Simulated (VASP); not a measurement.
## TlCl: 7 runs along one coordinate

System: TlCl (2 atoms in the cell).
Method: Kohn-Sham DFT of a periodic cell, PBEsol, VASP PAW PBE potentials, recommended, no spin polarisation (VASP 6.6.1).

The 7 runs differ only in the geometry, by an even scaling of the cell at fixed fractional positions. The structure derives from an entry of the Crystallography Open Database.

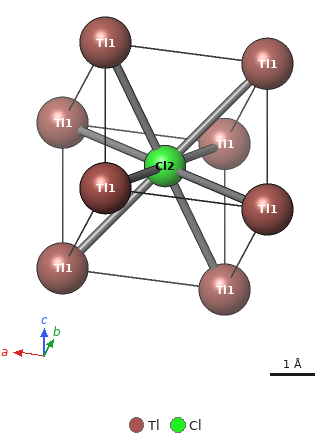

Figure 1. The structure of run 4 (ball-and-stick view of the cell of the calculation, seen at an oblique angle; atoms are numbered from 1 in the order of the input).

### INCAR of run 4
```
SYSTEM = TlCl
  PREC = Accurate
  ENCUT = 520
  EDIFF = 1E-7
  ISMEAR = -1
  SIGMA = 0.05
  LREAL = .False.
  LASPH = .True.
  NELM = 60
  ALGO = Normal
  ISIF = 2
  LWAVE = .False.
  LCHARG = .True.
  GGA = PS
  LELF = .True.
  LVHAR = .True.
  NBANDS = 17
```

### KPOINTS of run 4
```
regular mesh
0
Gamma
  7 7 7
  0 0 0
```

### POSCAR of run 4
```
TlCl
1.0
    3.8340000000      0.0000000000      0.0000000000
    0.0000000000      3.8340000000      0.0000000000
    0.0000000000      0.0000000000      3.8340000000
Tl Cl
1 1
Direct
    0.0000000000      0.0000000000      0.0000000000
    0.5000000000      0.5000000000      0.5000000000
```

Command:
```bash
cat potpaw_PBE.64/Tl_d/POTCAR potpaw_PBE.64/Cl/POTCAR > POTCAR
mpirun -np 1 vasp_std > vasp.out
```

Run 5 has the same physical settings and fractional positions; its lattice vectors (Å) are:
```
   3.859391    0.000000    0.000000
   0.000000    3.859391    0.000000
   0.000000    0.000000    3.859391
```

### Results, with one run withheld

| run | volume per atom (Å³) | free energy per atom, from the lowest run given (meV) | pressure (GPa) | gap on the mesh (eV) |
| --- | --- | --- | --- | --- |
| 1 | 26.488 | 0.05 | 0.26 | 2.34 |
| 2 | 27.052 | 0.00 | −0.38 | 2.37 |
| 3 | 27.615 | 2.05 | −0.93 | 2.39 |
| 4 | 28.179 | 5.90 | −1.42 | 2.42 |
| 5 | 28.743 | ? | ? | ? |
| 6 | 29.306 | 18.28 | −2.21 | 2.47 |
| 7 | 29.870 | 26.39 | −2.54 | 2.49 |

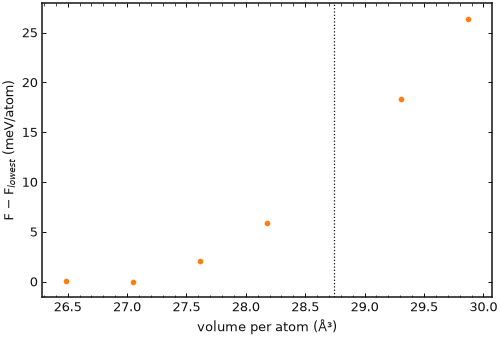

Figure 2. Free energy per atom of the runs given; the dotted line marks run 5.

Estimate the energy of run 5 from the others.

A cubic polynomial in V^(−2/3) (the Birch–Murnaghan form), fitted to the 6 runs given, misses them by at most 0.01 meV per atom. With x = V^(−2/3) − 0.10834 Å⁻², it reads F = 4.8197 − 2972.7 x + 4.272e+05 x² + 2.4501e+06 x³ (meV per atom). At run 5 it gives 11.39 meV per atom, and the run itself gives 11.40. The slope of the fit gives a pressure −dF/dV of −1.77 GPa there, and the run prints −1.84 GPa. The two needn't agree exactly: the fit is approximate, and the printed stress carries an error of its own. The fit has its minimum at 26.779 Å³ per atom, where V d²F/dV² gives 30 GPa: the bulk modulus at this level, since symmetry fixes the shape and the positions. The gap on the mesh goes, without turning, from 2.34 eV in run 1 to 2.49 eV in run 7; run 5 has 2.45 eV. These are gaps of this functional on this mesh, which can miss the band edges; they aren't the measured gap.

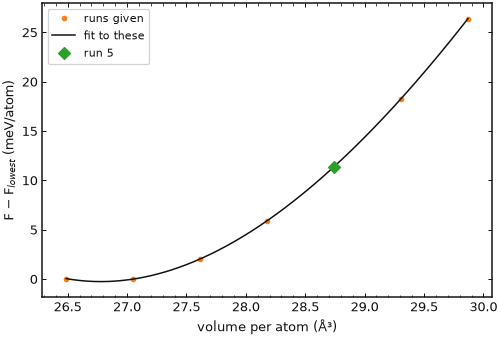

Figure 3. The fit and the withheld run.

### OSZICAR and lines of OUTCAR (run 5)
```
N       E                     dE             d eps       ncg     rms          rms(c)
DAV:   1     0.104303463586E+03    0.10430E+03   -0.10031E+04   688   0.104E+03
DAV:   2    -0.250933732607E+01   -0.10681E+03   -0.10250E+03   842   0.232E+02
DAV:   3    -0.676924146231E+01   -0.42599E+01   -0.42488E+01   802   0.418E+01
DAV:   4    -0.680016748961E+01   -0.30926E-01   -0.30922E-01   883   0.415E+00
DAV:   5    -0.680058986883E+01   -0.42238E-03   -0.42236E-03   879   0.465E-01    0.307E+00
DAV:   6    -0.647423144877E+01    0.32636E+00   -0.58215E-01   753   0.408E+00    0.186E+00
DAV:   7    -0.644933902421E+01    0.24892E-01   -0.10432E-01   783   0.154E+00    0.114E+00
DAV:   8    -0.644650251349E+01    0.28365E-02   -0.19130E-02   726   0.904E-01    0.283E-01
DAV:   9    -0.644606310652E+01    0.43941E-03   -0.19101E-03   807   0.219E-01    0.111E-01
DAV:  10    -0.644620101222E+01   -0.13791E-03   -0.36157E-04   709   0.976E-02    0.605E-02
DAV:  11    -0.644618836988E+01    0.12642E-04   -0.42210E-05   801   0.320E-02    0.162E-02
DAV:  12    -0.644618855816E+01   -0.18829E-06   -0.28215E-06   777   0.947E-03    0.544E-03
DAV:  13    -0.644618860755E+01   -0.49389E-07   -0.43369E-07   839   0.324E-03
   1 F= -.64461886E+01 E0= -.64461886E+01  d E =-.351315E-10
[... from OUTCAR:]
  free energy    TOTEN  =        -6.44618861 eV
  energy without entropy =       -6.44618861  energy(sigma->0) =       -6.44618861
 E-fermi :   3.2599     XC(G=0):  -9.2719     alpha+bet : -9.1525
  free  energy   TOTEN  =        -6.4461886076 eV
  energy  without entropy=       -6.4461886075  energy(sigma->0) =       -6.44618861
```

Notes: Spin–orbit coupling is left out, which matters for Tl.

Wall times with 2 atoms in the input: PBEsol equation of state (5 runs), 7.1 to 9 s each; PBEsol single point, 8.9 s. They ran on one MPI rank of Intel Xeon Platinum 8559C (Emerald Rapids). This isn't a like-for-like benchmark. The hosts were shared with other jobs, which can slow a run.
